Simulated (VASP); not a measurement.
## A series of single points on Al3Cu

System: Al3Cu (P4/mmm, 4 atoms in the cell).
Method: Kohn-Sham DFT of a periodic cell, PBEsol, VASP PAW PBE potentials, recommended, no spin polarisation (VASP 6.6.1).

The 7 runs differ only in the geometry, by an even scaling of the cell at fixed fractional positions. The structure derives from a Materials Project entry.

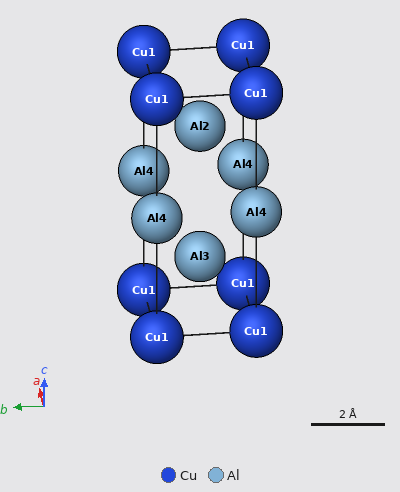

Figure 1. The structure of run 4 (spheres-only view of the cell of the calculation, seen at an oblique angle; atoms are numbered from 1 in the order of the input).

## INCAR of run 4
```
PREC = Accurate
ENCUT = 520
EDIFF = 1E-7
ISMEAR = -1
SIGMA = 0.05
LREAL = False
LASPH = True
NELM = 60
ALGO = Normal
ISIF = 2
LWAVE = False
LCHARG = False
GGA = PS
NBANDS = 18
```

## KPOINTS of run 4
```
Automatic mesh
0
Gamma
  10 10 4
```

## POSCAR of run 4
```
Al3Cu
1.0
    2.7784054294      0.0000000000      0.0000000000
    0.0000000000      2.7784054294      0.0000000000
    0.0000000000      0.0000000000      7.5134034100
Cu Al
1 3
Direct
    0.0000000000      0.0000000000      0.0000000000
    0.5000000000      0.5000000000      0.7738844900
    0.5000000000      0.5000000000      0.2261155100
    0.0000000000      0.0000000000      0.5000000000
```

Command:
```bash
cat potpaw_PBE.64/Cu/POTCAR potpaw_PBE.64/Al/POTCAR > POTCAR
mpirun -np 1 vasp_std > vasp.out
```

Run 3 differs from it as follows:
```diff
-    2.7784054294      0.0000000000      0.0000000000
-    0.0000000000      2.7784054294      0.0000000000
-    0.0000000000      0.0000000000      7.5134034100
+    2.7597578512      0.0000000000      0.0000000000
+    0.0000000000      2.7597578512      0.0000000000
+    0.0000000000      0.0000000000      7.4629763644
```

## Results, with one run withheld

```tsv
run	volume per atom (Å³)	free energy per atom, from the lowest run given (meV)	pressure (GPa)
1	13.630	27.25	8.92
2	13.920	13.63	6.09
3	14.210	?	?
4	14.500	0.47	1.29
5	14.790	0.00	−0.78
6	15.080	3.06	−2.61
7	15.370	9.27	−4.02
```

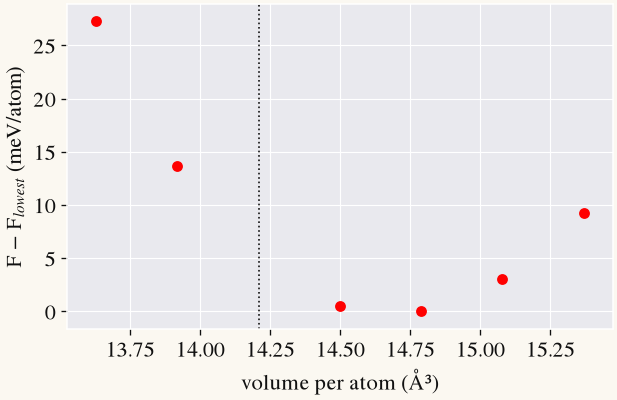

Figure 2. Free energy per atom of the runs given; the dotted line marks run 3.

Fit the runs given and predict run 3.

A cubic polynomial in V^(−2/3) (the Birch–Murnaghan form), fitted to the 6 runs given, misses them by at most 0.01 meV per atom. With x = V^(−2/3) − 0.16797 Å⁻², it reads F = 0.27595 + 899.01 x + 3.8148e+05 x² + 4.7448e+05 x³ (meV per atom). At run 3 it gives 4.87 meV per atom, and the run itself gives 4.86. The slope of the fit gives a pressure −dF/dV of 3.59 GPa there, and the run prints 3.56 GPa. The fit has its minimum at 14.681 Å³ per atom, where V d²F/dV² gives 102 GPa. Cell shape and fractional positions are held, so this is the stiffness under even scaling; the relaxed bulk modulus wasn't computed.

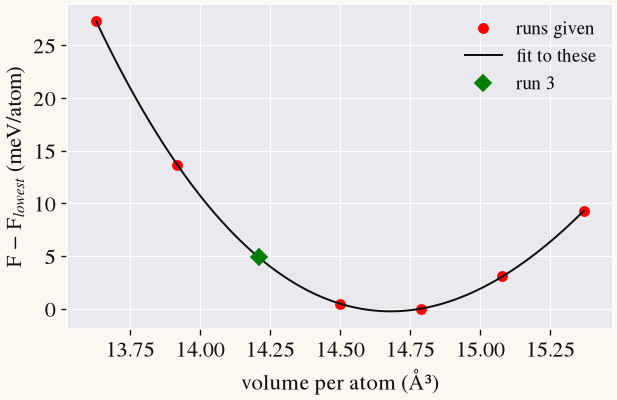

Figure 3. The fit and the withheld run.

## OSZICAR and lines of OUTCAR (run 3)
```
N       E                     dE             d eps       ncg     rms          rms(c)
DAV:   1     0.713677689989E+02    0.71368E+02   -0.84145E+03  2284   0.118E+03
DAV:   2    -0.155950445650E+02   -0.86963E+02   -0.80528E+02  2350   0.213E+02
DAV:   3    -0.200086674356E+02   -0.44136E+01   -0.42451E+01  3156   0.527E+01
DAV:   4    -0.201061495941E+02   -0.97482E-01   -0.96983E-01  3298   0.644E+00
DAV:   5    -0.201082219921E+02   -0.20724E-02   -0.20721E-02  3264   0.921E-01    0.188E+01
DAV:   6    -0.272134847941E+02   -0.71053E+01   -0.11404E+02  2878   0.289E+02    0.168E+01
DAV:   7    -0.178491797311E+02    0.93643E+01   -0.25263E+01  3122   0.866E+01    0.595E+00
DAV:   8    -0.169667925736E+02    0.88239E+00   -0.40991E+00  3266   0.562E+01    0.932E-01
DAV:   9    -0.169877328238E+02   -0.20940E-01   -0.28511E-01  3572   0.605E+00    0.107E+00
DAV:  10    -0.169682970682E+02    0.19436E-01   -0.52716E-02  3042   0.653E+00    0.219E-01
DAV:  11    -0.169677185933E+02    0.57847E-03   -0.32588E-03  3604   0.709E-01    0.122E-01
DAV:  12    -0.169675771184E+02    0.14147E-03   -0.34361E-04  3436   0.312E-01    0.744E-02
DAV:  13    -0.169674985879E+02    0.78530E-04   -0.33446E-04  3092   0.535E-01    0.237E-02
DAV:  14    -0.169674990045E+02   -0.41656E-06   -0.22640E-05  2952   0.362E-02    0.699E-03
DAV:  15    -0.169674992021E+02   -0.19767E-06   -0.21765E-06  3104   0.276E-02    0.597E-03
DAV:  16    -0.169674986362E+02    0.56592E-06   -0.21755E-06  3022   0.458E-02    0.193E-03
DAV:  17    -0.169674986714E+02   -0.35152E-07   -0.52912E-08  1446   0.362E-03
   1 F= -.16967499E+02 E0= -.16962417E+02  d E =-.101634E-01
[... from OUTCAR:]
  free energy    TOTEN  =       -16.96749867 eV
  energy without entropy =      -16.95733525  energy(sigma->0) =      -16.96241696
 E-fermi :   8.7803     XC(G=0): -11.0836     alpha+bet :-15.7446
  free  energy   TOTEN  =       -16.9674986714 eV
  energy  without entropy=      -16.9573352475  energy(sigma->0) =      -16.96241696
```

Wall time of the runs with 4 atoms in the input: PBEsol single point, 38 s; PBEsol equation of state (6 runs), 36 to 43 s each. They ran on one MPI rank of Intel Xeon Platinum 8488C (Sapphire Rapids). This isn't a like-for-like benchmark. The hosts were shared, so the times are rough.
